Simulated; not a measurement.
**Single-point calculation, with input and output: TaN**

- system: TaN (I4mm, 2 atoms in the cell)
- method: DFT PBE, scalar-relativistic, plane waves, PAW, no spin polarisation

The structure derives from an entry of the Crystallography Open Database. It belongs to a series of runs on one base structure; here: all N atoms moved +0.087 Å, as atom 2 towards its neighbour atom 1 (Ta) at 2.179 A. Figures and captions count atoms from 1; the log counts them from 0 in places.

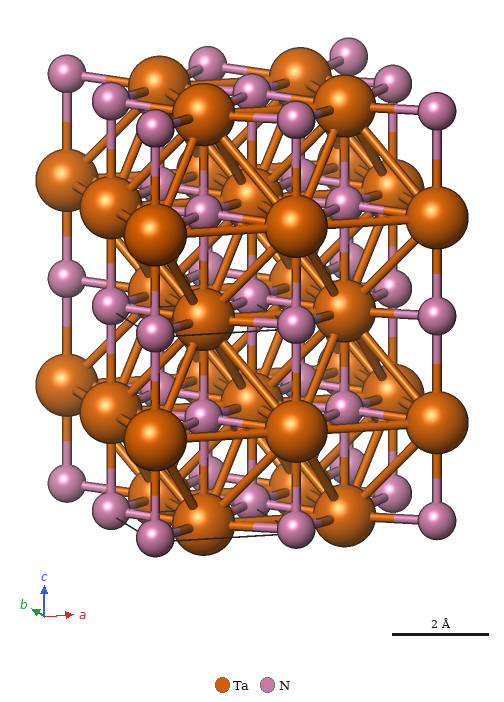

**Figure 1.** The input geometry (ball-and-stick view of the cell 2 times as large as that of the calculation, set on its symmetry axes, repeated 2 × 2 × 2, seen slightly off an axis). An atom can appear more than once, as a periodic image. Near neighbours in the periodic cell (some may lie outside the picture): Ta has 6 N at 2.09 to 2.27 Å and 12 Ta at 3.08 Å; N has 6 Ta at 2.09 to 2.27 Å.

The input
```yaml
crystal:
  lattice:
    - [0.0, 2.179, 2.179]
    - [2.179, 0.0, 2.179]
    - [2.179, 2.179, 0.0]
  atoms:
    - { symbol: Ta, position: [0.5, 0.5, 0.5] }
    - { symbol: "N", position: [-0.0200780174, -0.0200780174, 0.0200780174] }
basis:
  ecutwfc: 420
kpoints:
  mp_grid: { grid: [18, 18, 18] }
hamiltonian:
  xc: pbe
scf:
  occupations: { method: gaussian, width: 0.15 }
output:
  forces: true
  stress: true
  eigenvalues: true
  write_density: true
  write_potential: true
  elf: true
  volumetric_format: npy
```

Run on 1 thread of Intel Xeon (Granite Rapids), 32 GiB of memory available, shared host.

Launch command:
```bash
dft run input.yaml --threads 1 --pin off --max-ram 2560MiB --backend cpu --events-out ev --progress --plain --runs-dir out
```

What the program printed
```
Engine: dft, x86_64-unknown-linux-gnu
Pseudopotentials: kind: paw
Pseudopotential: Ta, paw, valence charge 13, recommended cutoff 420 eV (normal), Ta.paw
Pseudopotential: N, paw, valence charge 5, recommended cutoff 420 eV (normal), N.paw
Functional definition: PBE
  parameter kappa = 0.804
  parameter beta = 0.06672455060314922
  exchange = pbe_x(kappa = kappa, mu = beta*pi^2/3)
  correlation = pbe_c(beta = beta)
Crystal: 2 atoms, lattice volume = 20.692 Å³
Basis set: ecut = 420 eV, 411 PW (Γ), exchange–correlation on 48×48×48 points (8 copies of the dense FFT grid, shifted against one another)
Bands: 13, of which v1, the nominal top of the filled ones, is band 9 counted from 1 (8 counted from 0)
Symmetry: 8 space group operations
Space group: I4mm (ITA 107), of the structure as read, at distance tolerance 2.7e-5 Å
k-points: 480 of 5832 (time reversal used)
Non-local potential: Ta, projectors of the file, l = 0: 3, l = 1: 2, l = 2: 2, l = 3: 1
Non-local potential: N, projectors of the file, l = 0: 2, l = 1: 2, l = 2: 1
PAW form: soft (Blöchl's): semilocal exchange-correlation on the pseudo side does not see the compensation charge
PAW one-centre angular grid: Ta, 590 points (default); XC on 64 Gauss nodes
PAW one-centre angular grid: N, 110 points (default); XC on 64 Gauss nodes
Initial density: superposition of atomic densities (neutral atoms: chi_scale 0, normalization atom), corrected by the library's trained network
Initial wavefunctions: pseudopotential atomic-orbital guess
Functional: x = pbe(κ = 0.804, μ = 0.2195149727645171), c = pbe(β = 0.06672455060314922)
SCF iter   1: F=—  HF=-10317.850596 eV  |F-HF|=—  |Δ(HF+E_count)|=         —  Δρ=3.02e-3  dr2=1.55e-3  ethr=1.77e-3  ⟨swp⟩=5.3  Hψ=72883  notcnv=0  defer=138
automatic band count: the SCF goes on with 17 bands, as 13 were too few: the levels above may hold too much charge
preconditioner: auto → none  [metal: Δε(μ)=0.002 eV  Ē_g=15.908 eV  σ=0.150 eV  W_gap=0.01  n_scr=8 (ndim 8)  ℏωp=25.8 eV  f_vac=0.000  D(μ)=0.80/eV (n_scr^D=8)  sad-step TF]
SCF iter   2: F=—  HF=-10317.850195 eV  |F-HF|=—  |Δ(HF+E_count)|=   4.01e-4  Δρ=1.86e-3  dr2=6.70e-4  ethr=8.60e-6  ⟨swp⟩=1.3  Hψ=12250  notcnv=0  defer=138
SCF iter   3: F=—  HF=-10317.850192 eV  |F-HF|=—  |Δ(HF+E_count)|=   3.33e-6  Δρ=3.59e-4  dr2=2.17e-5  ethr=3.72e-6  ⟨swp⟩=2.2  Hψ=9228  notcnv=0  defer=138
SCF iter   4: F=—  HF=-10317.850185 eV  |F-HF|=—  |Δ(HF+E_count)|=   7.14e-6  Δρ=1.11e-4  dr2=1.60e-6  ethr=1.20e-7  ⟨swp⟩=2.1  Hψ=9106  notcnv=0  defer=138
iter 5 did not close the SCF: its close was put off for the readings that it lacked (scf_convergence_deferred on its scf_iter line)
SCF iter   5: F=-10317.850185 eV  HF=-10317.850185 eV  |F-HF|=4.79e-8  |Δ(HF+E_count)|=   2.16e-7  Δρ=2.18e-5  dr2=7.54e-8  ethr=8.89e-9  ⟨swp⟩=2.6  Hψ=10553  notcnv=0  defer=138
SCF iter   6: F=-10317.850185 eV  HF=-10317.850185 eV  |F-HF|=3.07e-9  |Δ(HF+E_count)|=   1.58e-8  Δρ=6.13e-6  dr2=4.66e-9  ethr=4.19e-10  ⟨swp⟩=9.5  Hψ=49692  notcnv=0
SCF 1 converged in 6 iterations: F = -10317.850185 eV  dr2 = 4.66e-9
  greatest PAW one-centre occupation: 0.999 electrons in one spin orbital (limit 2), on the Ta atom at site 0 (counted from 0), in its partial waves of l = 0
SCF converged after 6 iterations
Free energy (F): -10317.850185 eV
Harris-Foulkes:  -10317.850185 eV  (|F-HF|=3.07e-9)
Internal energy: -10317.841166 eV  (E = F + TS)
E sigma→0 (E₀):  -10317.845676 eV
Entropy (-TS):   -0.009018 eV (-4.509 meV/atom)
Fermi energy:    22.343823 eV
--- Per-component energies (eV) ---
  E_band       = -33.618675
  E_kinetic    = 503.755282
  E_local      = -566.350314  (includes V_loc(G=0)·N_el)
  E_nonlocal   = 60.550018
  E_hartree    = 192.686713
  E_xc         = -280.921143
  E_vxc        = -283.704158  (∫ρ·V_xc dr)
  E_paw        = -8524.770486  (= ΣΔE_a)
  E_vpaw       = -133.243289  (= ΣTr[D̂ρ^β])
  E_aug_tail   = 0.000241  (compensation charges beyond the density's cutoff)
  E_ewald      = -1702.791478
  E_smearing   = -0.009018  (= −TS)
  E_closure    = -0.000000  (closes the sum)
  Σ components = -10317.850185   (vs F -10317.850185, Δ=0.00e0)
--- Forces (eV/Å), atoms counted from 1 ---
  atom   1  Ta    -0.00000000    -0.00000000    -0.84080838
  atom   2  N      0.00000000     0.00000000     0.84081795
  max |Σ_I F_I| component: 9.57e-6 eV/Å
--- Stress (GPa, compression-positive) ---
       14.562619       0.000000       0.000000
        0.000000      14.562619       0.000000
        0.000000      -0.000000      18.738205
  P = ⅓ Tr σ = 15.9545 GPa (159.545 kbar)
--- Band table (eV; the first three rows and the last of 480) ---
  k-point 0: bands = ["-47.0553", "-13.3067", "-13.2985", "-13.2985", "3.2816", "18.2245", "18.2245", "18.2624", "20.1871", "20.4217", "20.4217", "22.4507", "22.6945", "24.0642", "31.5040", "46.7410", "46.7410"]
  k-point 1: bands = ["-47.0533", "-13.3333", "-13.3058", "-13.3012", "3.3601", "17.7264", "17.9938", "18.1844", "20.2418", "20.4836", "20.5675", "22.7897", "23.0099", "24.2989", "31.7442", "45.5552", "46.1754"]
  k-point 2: bands = ["-47.0477", "-13.4218", "-13.3141", "-13.3091", "3.5886", "16.9040", "17.4451", "17.6235", "20.4905", "20.7056", "20.8294", "23.6195", "23.7952", "24.9152", "32.4236", "43.5757", "44.8253"]
  k-point 479: bands = ["-46.9690", "-14.1162", "-13.6134", "-13.6134", "4.5230", "15.6654", "16.7039", "17.6387", "17.6387", "24.5977", "26.0727", "26.0727", "27.0601", "29.1384", "31.9534", "38.8229", "38.8229"]
```

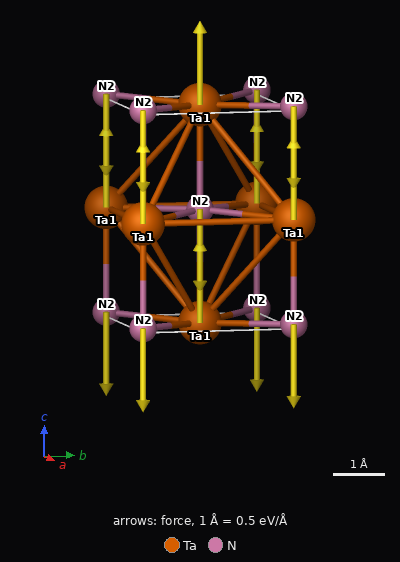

**Figure 2.** Forces on the atoms as yellow arrows (ball-and-stick view of the cell 2 times as large as that of the calculation, set on its symmetry axes, seen slightly off an axis; atoms are numbered from 1 in the order of the input). The largest act on N2 (0.84 eV/Å); Ta1 (0.84 eV/Å). The geometry is not a stationary point of this energy.

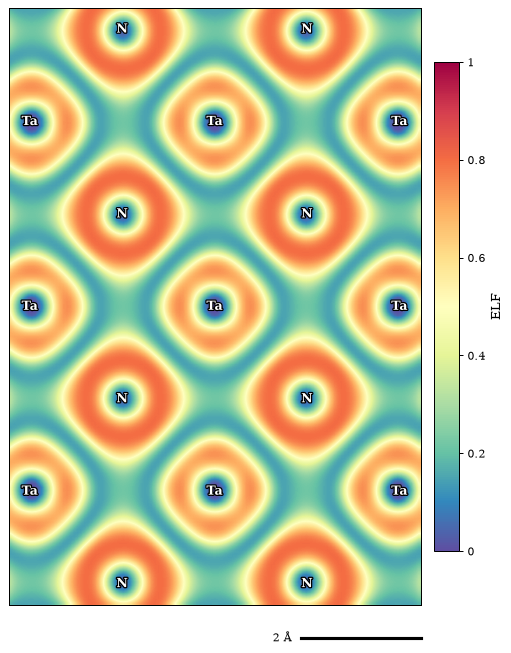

**Figure 3.** ELF on the (001) plane of the conventional cell. Ta–Ta (3.08 Å): the ELF is about 0.20 at the midpoint; no shared electron pair. Ta–N (2.18 Å): the ELF is about 0.15 at the midpoint (a polar contact without a shared pair, in a metal). The strong features right at Ta lie inside the PAW spheres (semicore, d or f shells) and say nothing about bonding. The plotted fields are those of the smooth pseudo-waves, so they aren't physical inside the PAW spheres.

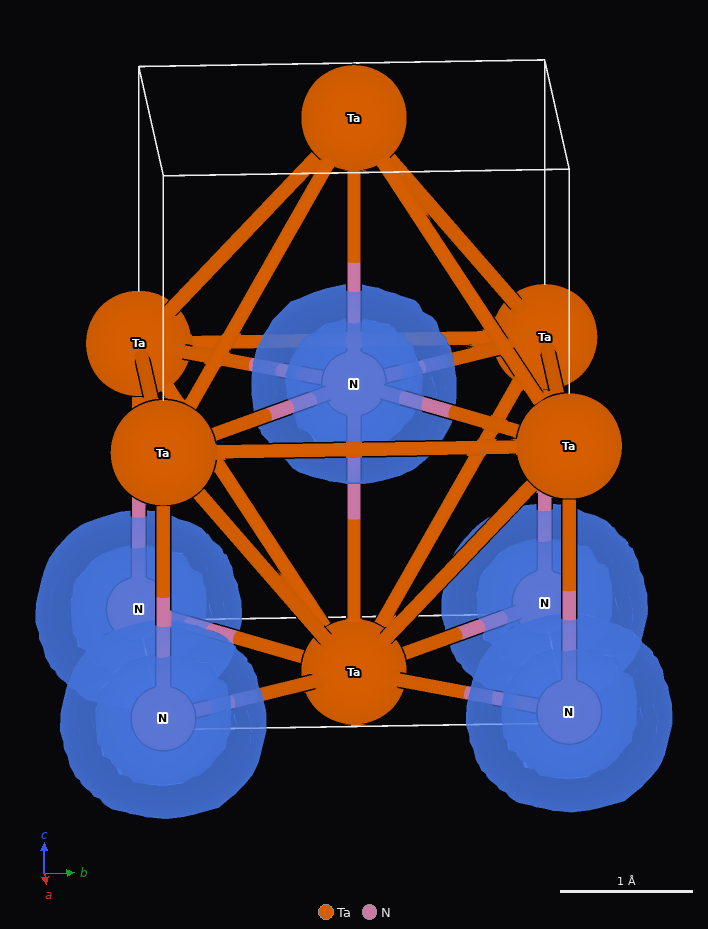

**Figure 4.** Isosurface of the electron localisation function at 0.75 (blue), seen at an oblique angle. Only the valence region is drawn (cores and ρ < 0.01 e/Å³ removed). Sticks mark near contacts. The outline is the cell set on symmetry axes. Values along some short contacts: Ta–N (2.09 Å): the ELF is about 0.20 at the midpoint (no shared pair; the contact is polar). Ta–Ta (3.08 Å): the ELF is about 0.20 at the midpoint (no shared electron pair).

Key numbers

```json
{"quantity": "outcome", "value": "converged"}
{"quantity": "space group (tolerance 0.01 Å)", "value": "I4mm (107)"}
{"quantity": "electrons treated", "value": "18"}
{"quantity": "free energy", "value": "−10317.8502 eV"}
{"quantity": "Fermi energy", "value": "22.344 eV"}
{"quantity": "gap on the k-point mesh", "value": "none (metallic)"}
{"quantity": "pressure", "value": "15.95 GPa"}
{"quantity": "largest force (length of the vector)", "value": "0.841 eV/Å"}
{"quantity": "wall time", "value": "11 s"}
{"quantity": "peak memory", "value": "0.5 GiB"}
```

Remarks

Spin–orbit coupling is left out, which matters for Ta. The cell is under a pressure of 16.0 GPa at this level, so it is not at its volume of zero pressure.
